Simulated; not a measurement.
## Geometry relaxation of V2O5 (part 1 of 2)

System: V2O5 (Pmmn, 14 atoms in the cell).
Method: DFT r2SCAN+D3(BJ), scalar-relativistic, plane waves, PAW, no spin polarisation.

The structure derives from an entry of the Crystallography Open Database.

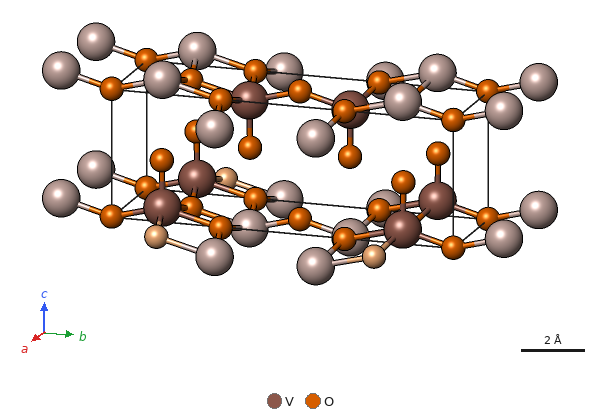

Fig. 1: The structure as given in the input (ball-and-stick view of the cell of the calculation, seen slightly off an axis; neighbours outside the cell are drawn fainter).

### Input file
```yaml
crystal:
  lattice:
    - [3.53692613, 0.0, 0.0]
    - [0.0, 11.5489084703, 0.0]
    - [0.0, 0.0, 4.264390981]
  atoms:
    - { symbol: V, position: [0.0, 0.8518087135, 0.1121230083] }
    - { symbol: V, position: [0.0, 0.1481912865, 0.1121230083] }
    - { symbol: V, position: [0.5, 0.3518087135, 0.8878769917] }
    - { symbol: V, position: [0.5, 0.6481912865, 0.8878769917] }
    - { symbol: O, position: [0.0, 0.8536912622, 0.4815101856] }
    - { symbol: O, position: [0.0, 0.1463087378, 0.4815101856] }
    - { symbol: O, position: [0.5, 0.3536912622, 0.5184898144] }
    - { symbol: O, position: [0.5, 0.6463087378, 0.5184898144] }
    - { symbol: O, position: [0.0, 0.6813398169, 0.9958831646] }
    - { symbol: O, position: [0.0, 0.3186601831, 0.9958831646] }
    - { symbol: O, position: [0.5, 0.1813398169, 0.0041168354] }
    - { symbol: O, position: [0.5, 0.8186601831, 0.0041168354] }
    - { symbol: O, position: [0.0, 0.0, 1.0053429537] }
    - { symbol: O, position: [0.5, 0.5, -0.0053429537] }
basis:
  ecutwfc: 500
  ecutrho_ratio: 4
kpoints:
  mp_grid: { grid: [6, 2, 6] }
hamiltonian:
  xc: r2scan
  dispersion: d3bj
scf:
  occupations: { method: gaussian, width: 0.05 }
output:
  forces: true
  stress: true
  eigenvalues: true
relax:
  f_tol: 0.01
  max_steps: 40
  cell: { stress_tol: 0.1, fix: [volume] }
```

Machine: 4 threads of Intel Xeon @ 2.50GHz (Skylake/Cascade Lake), 12 GiB of memory available, shared host.

Launch command:
```bash
dft run input.yaml --threads 4 --pin off --max-ram 10240MiB --backend cpu --events-out ev --progress --plain --runs-dir out
```

### The program's output
```
Warning: the engine holds no damping parameters fitted to this dispersion correction and functional, so the run takes those fitted to r2scan beside the three-body term, which d3bj leaves out (hamiltonian.dispersion, under Limitations)
Engine: dft, x86_64-unknown-linux-gnu
Pseudopotentials: kind: paw
Pseudopotential: V, paw, valence charge 13, recommended cutoff 500 eV (meta_gga), V.paw
Pseudopotential: O, paw, valence charge 6, recommended cutoff 500 eV (meta_gga), O.paw
Functional definition: r2SCAN
  parameter k0 = 0.174
  parameter k1 = 0.065
  parameter a1 = 4.9479
  exchange = r2scan_x(k0 = k0, k1 = k1, a1 = a1)
  correlation = r2scan_c
Crystal: 14 atoms, lattice volume = 174.190 Å³
Basis set: ecut = 500 eV, 4417 PW (Γ), exchange–correlation on 108×360×128 points (64 copies of the dense FFT grid, shifted against one another)
Bands: 70, of which v1, the nominal top of the filled ones, is band 56 counted from 1 (55 counted from 0)
Symmetry: 8 space group operations
Space group: Pmmn (ITA 59), of the structure as read, at distance tolerance 5.6e-5 Å
k-points: 32 of 72
Non-local potential: V, projectors of the file, l = 0: 3, l = 1: 2, l = 2: 3, l = 3: 1
Non-local potential: O, projectors of the file, l = 0: 2, l = 1: 2, l = 2: 1
PAW form: soft (Blöchl's): semilocal exchange-correlation on the pseudo side does not see the compensation charge
PAW frozen core: V, regenerated for the run's functional (the file was generated under x = pbe(κ = 0.804, μ = 0.2195149727645171), c = pbe(β = 0.06672455060314922))
PAW frozen core: O, regenerated for the run's functional (the file was generated under x = pbe(κ = 0.804, μ = 0.2195149727645171), c = pbe(β = 0.06672455060314922))
PAW one-centre angular grid: V, 590 points (default); XC on 160 Gauss nodes
PAW one-centre angular grid: O, 302 points (default); XC on 160 Gauss nodes
Initial density: superposition of atomic densities (neutral atoms: chi_scale 0, normalization atom), corrected by the library's trained network
Initial wavefunctions: pseudopotential atomic-orbital guess
Functional: x = r2scan, c = r2scan; τ floored in thin density (d = 2e-4 eV/Å³)
SCF iter   1: F=—  HF=-17363.861252 eV  |F-HF|=—  |Δ(HF+E_count)|=         —  Δρ=3.85e-2  dr2=3.11e0  dr2_τ=1.13e0  ethr=1.77e-3  ⟨swp⟩=5.2  Hψ=8022  notcnv=0  defer=20
preconditioner: auto → Resta (q_TF=auto, 2.535 Å⁻¹)  ε∞=6.5  [insulator: Δε(μ)=2.677 eV  Ē_g=10.691 eV  σ=0.050 eV  W_gap=1.00  n_scr=48 (ndim 8)  ℏωp=25.2 eV  f_vac=0.158  D(μ)=0.00/eV (n_scr^D=0)  ε∞_Penn≈6.5]
SCF iter   2: F=—  HF=-17364.073054 eV  |F-HF|=—  |Δ(HF+E_count)|=   2.12e-1  Δρ=4.35e-2  dr2=3.08e0  dr2_τ=3.50e-1  ethr=1.77e-3  ⟨swp⟩=2.6  Hψ=4447  notcnv=0  defer=248
SCF iter   3: F=—  HF=-17363.716123 eV  |F-HF|=—  |Δ(HF+E_count)|=   3.57e-1  Δρ=5.85e-3  dr2=3.03e-2  dr2_τ=3.37e-3  ethr=1.77e-3  ⟨swp⟩=2.0  Hψ=3152  notcnv=0  defer=248
SCF iter   4: F=—  HF=-17363.723849 eV  |F-HF|=—  |Δ(HF+E_count)|=   7.73e-3  Δρ=5.51e-3  dr2=5.22e-2  dr2_τ=4.55e-3  ethr=2.71e-5  ⟨swp⟩=2.0  Hψ=3472  notcnv=0  defer=248
SCF iter   5: F=—  HF=-17363.718942 eV  |F-HF|=—  |Δ(HF+E_count)|=   4.91e-3  Δρ=2.17e-3  dr2=8.52e-3  dr2_τ=4.39e-4  ethr=2.71e-5  ⟨swp⟩=2.0  Hψ=2854  notcnv=0  defer=248
SCF iter   6: F=—  HF=-17363.718173 eV  |F-HF|=—  |Δ(HF+E_count)|=   7.69e-4  Δρ=7.71e-4  dr2=1.36e-3  dr2_τ=5.87e-5  ethr=7.61e-6  ⟨swp⟩=1.7  Hψ=2828  notcnv=0  defer=248
SCF iter   7: F=—  HF=-17363.718081 eV  |F-HF|=—  |Δ(HF+E_count)|=   9.24e-5  Δρ=4.24e-4  dr2=4.04e-4  dr2_τ=1.42e-5  ethr=1.21e-6  ⟨swp⟩=2.1  Hψ=2402  notcnv=0  defer=248
SCF iter   8: F=—  HF=-17363.718038 eV  |F-HF|=—  |Δ(HF+E_count)|=   4.23e-5  Δρ=6.87e-5  dr2=1.22e-5  dr2_τ=4.95e-7  ethr=3.60e-7  ⟨swp⟩=1.9  Hψ=2724  notcnv=0  defer=248
SCF iter   9: F=—  HF=-17363.717919 eV  |F-HF|=—  |Δ(HF+E_count)|=   1.19e-4  Δρ=1.77e-5  dr2=8.40e-7  dr2_τ=2.17e-8  ethr=1.09e-8  ⟨swp⟩=2.1  Hψ=2747  notcnv=0  defer=248
SCF iter  10: F=-17363.717920 eV  HF=-17363.717920 eV  |F-HF|=6.21e-8  |Δ(HF+E_count)|=   3.63e-7  Δρ=4.12e-6  dr2=4.12e-8  dr2_τ=2.09e-9  ethr=8.93e-11  ⟨swp⟩=8.1  Hψ=9894  notcnv=0
SCF 1 converged in 10 iterations: F = -17363.717920 eV  dr2 = 4.12e-8
  greatest PAW one-centre occupation: 1.000 electrons in one spin orbital (limit 2), on the V atom at site 3 (counted from 0), in its partial waves of l = 0
relax step   1: F+E_penalty+E_count = -17363.71791976 eV  Δ(F+E_penalty+E_count) = +0.000e0 eV  max|allowed force component| = 5.007e-2 eV/Å  Δτ_max = 0.0000 Å  P = -0.309 GPa  Ω = 174.190 Å³  fix = [volume]  reactions: volume -0.309 GPa  (10 SCF iters, dr2 threshold 1.00e-7 eV, accepted)
Initial density: handed on by an earlier stage of this run
Initial wavefunctions: those handed on with the density
iter 1 solved again at ethr=2.33e-7 eV; its pass at ethr=3.10e-3 eV (dr2=2.61e-4 eV) is discarded
SCF iter   1: F=—  HF=-17363.718241 eV  |F-HF|=—  |Δ(HF+E_count)|=         —  Δρ=3.77e-4  dr2=2.33e-4  dr2_τ=7.02e-4  ethr=2.33e-7  ⟨swp⟩=2.4  Hψ=8786  notcnv=0
preconditioner: auto → Resta (q_TF=auto, 2.535 Å⁻¹)  ε∞=7.0  [insulator: Δε(μ)=2.105 eV  Ē_g=10.269 eV  σ=0.050 eV  W_gap=1.00  n_scr=48 (ndim 8)  ℏωp=25.2 eV  f_vac=0.157  D(μ)=0.00/eV (n_scr^D=0)  ε∞_Penn≈7.0]
SCF iter   2: F=—  HF=-17363.718321 eV  |F-HF|=—  |Δ(HF+E_count)|=   8.01e-5  Δρ=3.02e-4  dr2=1.35e-4  dr2_τ=2.04e-5  ethr=2.08e-7  ⟨swp⟩=2.0  Hψ=3326  notcnv=0
SCF iter   3: F=—  HF=-17363.718172 eV  |F-HF|=—  |Δ(HF+E_count)|=   1.48e-4  Δρ=1.00e-4  dr2=1.08e-5  dr2_τ=1.10e-6  ethr=1.20e-7  ⟨swp⟩=2.0  Hψ=2791  notcnv=0
SCF iter   4: F=—  HF=-17363.718173 eV  |F-HF|=—  |Δ(HF+E_count)|=   7.21e-7  Δρ=4.36e-5  dr2=1.62e-6  dr2_τ=2.91e-7  ethr=9.61e-9  ⟨swp⟩=2.1  Hψ=2671  notcnv=0
SCF iter   5: F=-17363.718174 eV  HF=-17363.718174 eV  |F-HF|=5.34e-8  |Δ(HF+E_count)|=   4.47e-7  Δρ=9.40e-6  dr2=9.41e-8  dr2_τ=1.42e-8  ethr=1.40e-10  ⟨swp⟩=3.4  Hψ=8871  notcnv=0
SCF 2 converged in 5 iterations: F = -17363.718174 eV  dr2 = 9.41e-8
relax step   2: F+E_penalty+E_count = -17363.71817370 eV  Δ(F+E_penalty+E_count) = -2.539e-4 eV  max|allowed force component| = 2.333e-2 eV/Å  Δτ_max = 0.0020 Å  P = -0.149 GPa  Ω = 174.190 Å³  energy of the carried Pulay correction = +1.618e-15 eV  fix = [volume]  reactions: volume -0.149 GPa  (5 SCF iters, dr2 threshold 1.57e-7 eV, accepted)
Basis set: ecut = 500 eV, 4433 PW (Γ), exchange–correlation on 108×360×128 points (64 copies of the dense FFT grid, shifted against one another)
iter 1 solved again at ethr=9.42e-8 eV; its pass at ethr=3.10e-3 eV (dr2=1.05e-4 eV) is discarded
SCF iter   1: F=—  HF=-17363.718327 eV  |F-HF|=—  |Δ(HF+E_count)|=         —  Δρ=2.33e-4  dr2=9.65e-5  dr2_τ=2.92e-4  ethr=9.42e-8  ⟨swp⟩=3.1  Hψ=9362  notcnv=0
preconditioner: auto → Resta (q_TF=auto, 2.535 Å⁻¹)  ε∞=7.0  [insulator: Δε(μ)=2.111 eV  Ē_g=10.275 eV  σ=0.050 eV  W_gap=1.00  n_scr=48 (ndim 8)  ℏωp=25.2 eV  f_vac=0.158  D(μ)=0.00/eV (n_scr^D=0)  ε∞_Penn≈7.0]
SCF iter   2: F=—  HF=-17363.718372 eV  |F-HF|=—  |Δ(HF+E_count)|=   4.48e-5  Δρ=2.09e-4  dr2=6.84e-5  dr2_τ=8.71e-6  ethr=8.61e-8  ⟨swp⟩=2.0  Hψ=3326  notcnv=0
SCF iter   3: F=—  HF=-17363.718362 eV  |F-HF|=—  |Δ(HF+E_count)|=   9.68e-6  Δρ=5.94e-5  dr2=4.32e-6  dr2_τ=3.99e-7  ethr=6.11e-8  ⟨swp⟩=2.0  Hψ=2766  notcnv=0
SCF iter   4: F=—  HF=-17363.718241 eV  |F-HF|=—  |Δ(HF+E_count)|=   1.21e-4  Δρ=2.42e-5  dr2=7.50e-7  dr2_τ=1.28e-7  ethr=3.86e-9  ⟨swp⟩=2.5  Hψ=3248  notcnv=0
SCF iter   5: F=—  HF=-17363.718241 eV  |F-HF|=—  |Δ(HF+E_count)|=   1.06e-7  Δρ=7.23e-6  dr2=6.23e-8  dr2_τ=8.21e-9  ethr=6.70e-10  ⟨swp⟩=2.0  Hψ=3195  notcnv=0
SCF iter   6: F=-17363.718241 eV  HF=-17363.718241 eV  |F-HF|=4.18e-9  |Δ(HF+E_count)|=   4.37e-8  Δρ=3.40e-6  dr2=1.96e-8  dr2_τ=2.03e-9  ethr=3.04e-11  ⟨swp⟩=4.5  Hψ=7242  notcnv=0
SCF 3 converged in 6 iterations: F = -17363.718241 eV  dr2 = 1.96e-8
relax step   3: F+E_penalty+E_count = -17363.71824146 eV  Δ(F+E_penalty+E_count) = -6.776e-5 eV  max|allowed force component| = 5.388e-3 eV/Å  Δτ_max = 0.0012 Å  P = -0.027 GPa  Ω = 174.190 Å³  energy of the carried Pulay correction = -1.973e-17 eV  fix = [volume]  reactions: volume -0.027 GPa  (6 SCF iters, dr2 threshold 3.40e-8 eV, accepted)
Initial wavefunctions: pseudopotential atomic-orbital guess (no wavefunctions were taken with the density)
iter 1 solved again at ethr=3.66e-8 eV; its pass at ethr=3.10e-3 eV (dr2=4.10e-5 eV) is discarded
SCF iter   1: F=—  HF=-17363.718364 eV  |F-HF|=—  |Δ(HF+E_count)|=         —  Δρ=2.32e-5  dr2=3.43e-8  dr2_τ=2.63e-8  ethr=3.66e-8  ⟨swp⟩=3.7  Hψ=14081  notcnv=0
preconditioner: auto → Resta (q_TF=auto, 2.535 Å⁻¹)  ε∞=7.0  [insulator: Δε(μ)=2.112 eV  Ē_g=10.276 eV  σ=0.050 eV  W_gap=1.00  n_scr=48 (ndim 8)  ℏωp=25.2 eV  f_vac=0.157  D(μ)=0.00/eV (n_scr^D=0)  ε∞_Penn≈7.0]
SCF iter   2: F=—  HF=-17363.718247 eV  |F-HF|=—  |Δ(HF+E_count)|=   1.18e-4  Δρ=1.18e-5  dr2=1.36e-8  dr2_τ=1.38e-7  ethr=3.06e-11  ⟨swp⟩=2.3  Hψ=3789  notcnv=0
SCF iter   3: F=—  HF=-17363.718246 eV  |F-HF|=—  |Δ(HF+E_count)|=   3.92e-7  Δρ=5.37e-6  dr2=9.45e-9  dr2_τ=2.51e-8  ethr=1.22e-11  ⟨swp⟩=2.0  Hψ=3157  notcnv=0
SCF iter   4: F=—  HF=-17363.718246 eV  |F-HF|=—  |Δ(HF+E_count)|=   9.33e-8  Δρ=8.77e-7  dr2=1.65e-9  dr2_τ=1.99e-10  ethr=8.44e-12  ⟨swp⟩=2.0  Hψ=3218  notcnv=0
SCF iter   5: F=-17363.718246 eV  HF=-17363.718246 eV  |F-HF|=1.23e-9  |Δ(HF+E_count)|=   1.48e-9  Δρ=6.44e-7  dr2=3.28e-10  dr2_τ=3.52e-10  ethr=1.00e-12  ⟨swp⟩=2.8  Hψ=7478  notcnv=0
SCF 4 converged in 5 iterations: F = -17363.718246 eV  dr2 = 3.28e-10
relax step   4: F+E_penalty+E_count = -17363.71824626 eV  Δ(F+E_penalty+E_count) = -4.791e-6 eV  max|allowed force component| = 5.370e-3 eV/Å  Δτ_max = 0.0000 Å  P = -0.027 GPa  Ω = 174.190 Å³  fix = [volume]  reactions: volume -0.027 GPa  stress off target by 1.74e-2 GPa on what of the cell is left free  SCF on the basis re-selected at this cell (its energy is not comparable with the rows above)  (5 SCF iters)
```

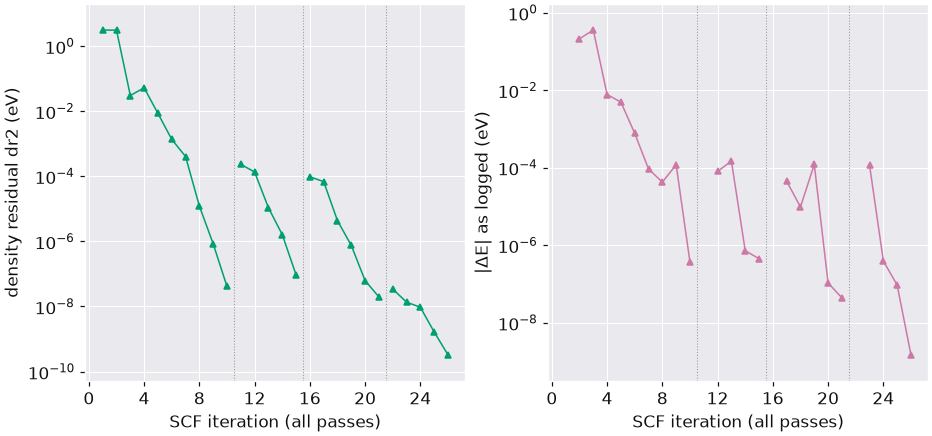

Fig. 2: Convergence of the self-consistent field: density residual dr2 and size of the energy change against the SCF iteration. The dotted lines part the SCF passes of the relaxation: geometry steps, rejected trials and re-solves on a re-selected basis. The passes take 10, 5, 6 and 5 iterations.

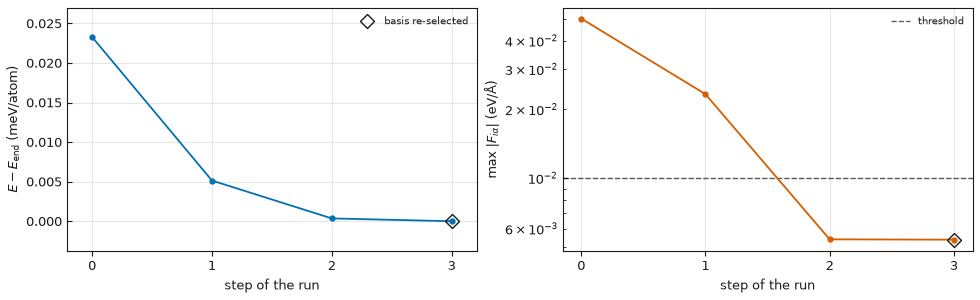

Fig. 3: Progress of the relaxation, step by step (the first geometry is step 0 here and step 1 in the log). After 2 geometry steps the energy has fallen by next to nothing (0.0 meV per atom). Largest force component: 0.05 eV/Å at the start, 0.0054 eV/Å at the end. Pressure: −0.31 GPa at the start and −0.03 GPa at the end. The atoms keep their places relative to the cell (all moves are under 0.005 Å). The space group stays Pmmn (No. 59). A last SCF at the same geometry on a re-selected plane-wave basis shifts the energy by next to nothing (0.0 meV per atom).

```
basis re-selected at this cell: Δ(F+E_penalty+E_count) = -4.791e-6 eV, ΔP = +0.000 GPa vs the last step (what re-selecting the basis moved, of the pressure what is left beyond the Pulay correction that the steps carried, after the strain that the cell walked since its last selection, with what the two solves' SCF thresholds leave and, on support functions, any second-order correction that the steps lacked; it is no measure of the basis error at this ecutwfc). This SCF's stress stands 1.74e-2 GPa from its target on what of the cell is left free (relax.cell.stress_tol is 1.00e-1 GPa) and its largest allowed force component is 5.37e-3 eV/Å (relax.f_tol is 1.00e-2 eV/Å): within both
SCF converged after 5 iterations
Free energy (F): -17363.718246 eV
Harris-Foulkes:  -17363.718246 eV  (|F-HF|=1.23e-9)
Internal energy: -17363.718246 eV  (E = F + TS)
E sigma→0 (E₀):  -17363.718246 eV
Fermi energy:    5.248300 eV
```

The r2SCAN+D3(BJ) fixed-volume relaxation behind this (14 atoms in its input) took 66 s of wall time on 4 threads of Intel Xeon Platinum 8259CL (Skylake/Cascade Lake). The machine was shared, so the time is rough. The program was a development build.
